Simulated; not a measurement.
**Co₁₂H (slab): density, localisation and related maps**

Input

```
crystal:
  lattice:
    - [4.9377586768, 0.0, 0.0]
    - [-2.4688793384, 4.2762244519, 0.0]
    - [0.0, 0.0, 22.9922077089]
  atoms:
    - { symbol: Co, position: [0.1666666667, 0.3333333333, 0.3696904668], spin: 1.98 }
    - { symbol: Co, position: [0.1666666667, 0.8333333333, 0.3696904668], spin: 1.98 }
    - { symbol: Co, position: [0.6666666667, 0.3333333333, 0.3696904668], spin: 1.98 }
    - { symbol: Co, position: [0.6666666667, 0.8333333333, 0.3696904668], spin: 1.98 }
    - { symbol: Co, position: [0.3333333333, 0.1666666667, 0.4560384413], spin: 1.95 }
    - { symbol: Co, position: [0.3333333333, 0.6666666667, 0.4560384413], spin: 1.95 }
    - { symbol: Co, position: [0.8333333333, 0.1666666667, 0.4560384413], spin: 1.95 }
    - { symbol: Co, position: [0.8333333333, 0.6666666667, 0.4560384413], spin: 1.95 }
    - { symbol: Co, position: [0.1666666667, 0.3333333333, 0.5423848902], spin: 1.98 }
    - { symbol: Co, position: [0.1666666667, 0.8333333333, 0.5423848902], spin: 1.98 }
    - { symbol: Co, position: [0.6666666667, 0.3333333333, 0.5423848902], spin: 1.98 }
    - { symbol: Co, position: [0.6666666667, 0.8333333333, 0.5423848902], spin: 1.98 }
    - { symbol: H, position: [0.6666666667, 0.8333333333, 0.6111038241], spin: 1.0 }
basis:
  ecutwfc: 420
kpoints:
  mp_grid: { grid: [6, 6, 1] }
hamiltonian:
  xc: pbe
  dispersion: d3bj
scf:
  occupations: { method: gaussian, width: 0.1 }
output:
  forces: true
  eigenvalues: true
  populations: true
  write_density: true
  write_potential: true
  elf: true
  volumetric_format: npy
magnetization:
  spin_polarized: true
relax:
  adjacent_minimum: "off"
  f_tol: 0.03
  max_steps: 70
  constraints: [{ sites: [0, 1, 2, 3] }]
efield:
  axis: 3
  dipole_correction: true
```

Run with:

```sh
dft run input.yaml --threads 4 --pin off --max-ram 10240MiB --backend cpu --events-out ev --progress --plain --runs-dir out
```

The fields are those of the run's last geometry, not of the input's.

Spin-polarised.

Method: DFT PBE+D3(BJ), scalar-relativistic, plane waves, PAW.

The density is the valence pseudo-density of a PAW calculation; it isn't the true density close to the nuclei.

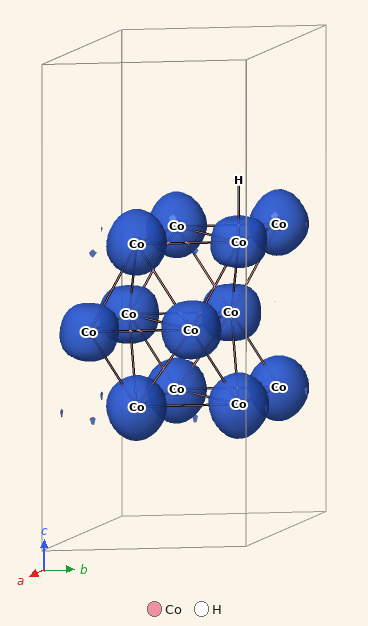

Figure 1. Isosurface of the spin density (up minus down) at +0.2 e/Å³ (blue), seen slightly off an axis. Sticks mark near contacts.

> Where is the spin, and how is it ordered?

The largest spin moments sit on Co: +1.8 μB (×11) and +1.1 μB in one cell of 13 atoms: parallel main moments (a ferromagnetic arrangement) in this solution. The cell of the calculation (13 atoms) carries 20.2 μB of net spin moment.

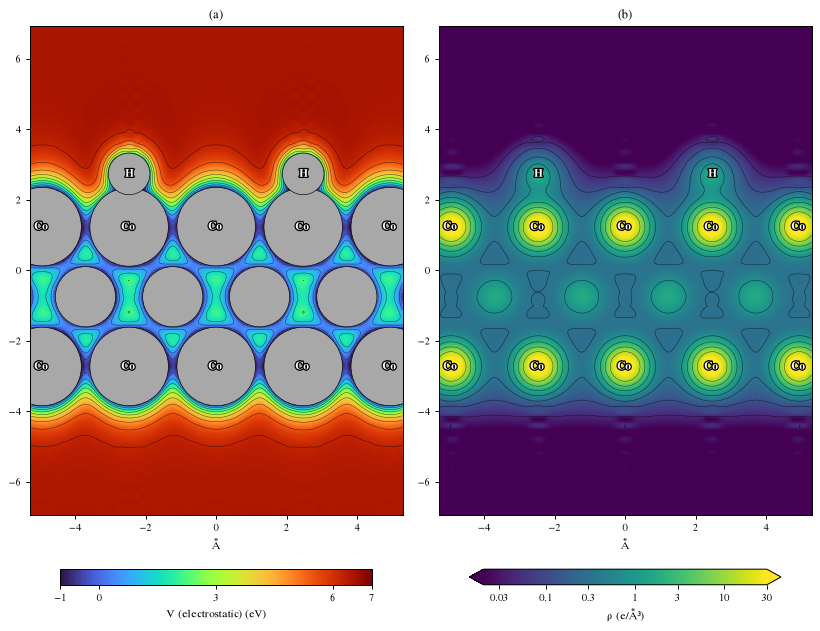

Figure 2. (a) electrostatic potential (local pseudopotential plus Hartree) felt by an electron; (b) valence electron density on the (11̄0) plane of the calculation cell, a cut from vacuum to vacuum. Grey discs cover the atomic cores in the potential map.

> Describe what can be read from this map.

Atoms in the plane: Co and H.
Atoms just off the plane (Co, 0.7 Å away) can leave unmarked features too.
Co–H (1.50 Å): the density is about 1.5 e/Å³ at the midpoint.
The density dies away to nearly zero in the vacuum.
Outside the cores the potential energy rises away from the atoms and is highest in the vacuum; its zero is arbitrary.

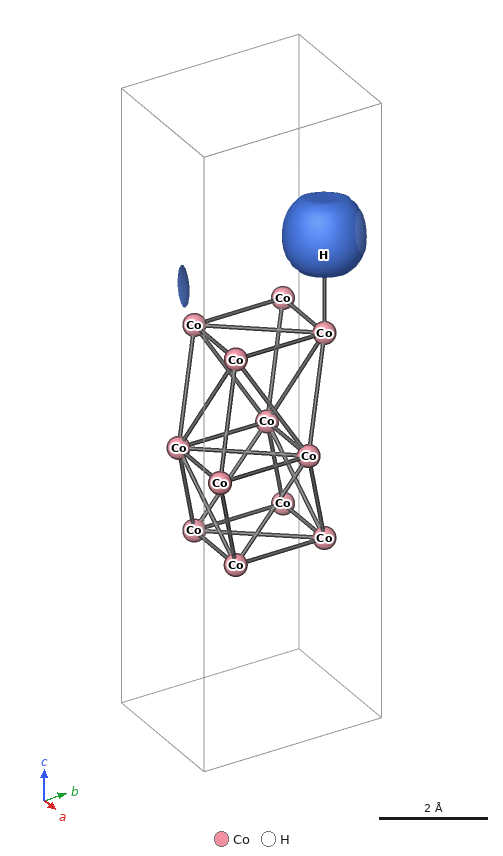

Figure 3. Isosurface of the electron localisation function at 0.85 (blue), seen slightly off an axis. Core shells and regions of very low density are left out. Sticks mark near contacts.

> Where are the electrons localised?

The surface consists of one region around a hydrogen nucleus, counted in one cell of 13 atoms. Counts are for one cell; the picture repeats the cell along the surface.


Co–H (1.50 Å): the ELF climbs to about 1 towards the hydrogen. Co–Co (2.44 Å): the ELF is about 0.25 at the midpoint (no shared electron pair shows on this line).

> Does the calculation give a band gap?

It is gapless in this calculation (a metal or semimetal).

Time and hardware: the PBE+D3(BJ) relaxation behind this (13 atoms in its input) took 8.1 min on 4 threads of AMD EPYC (Zen 3), with a peak memory of 1.9 GiB. The host was shared, so the time is rough. The program was a development build.
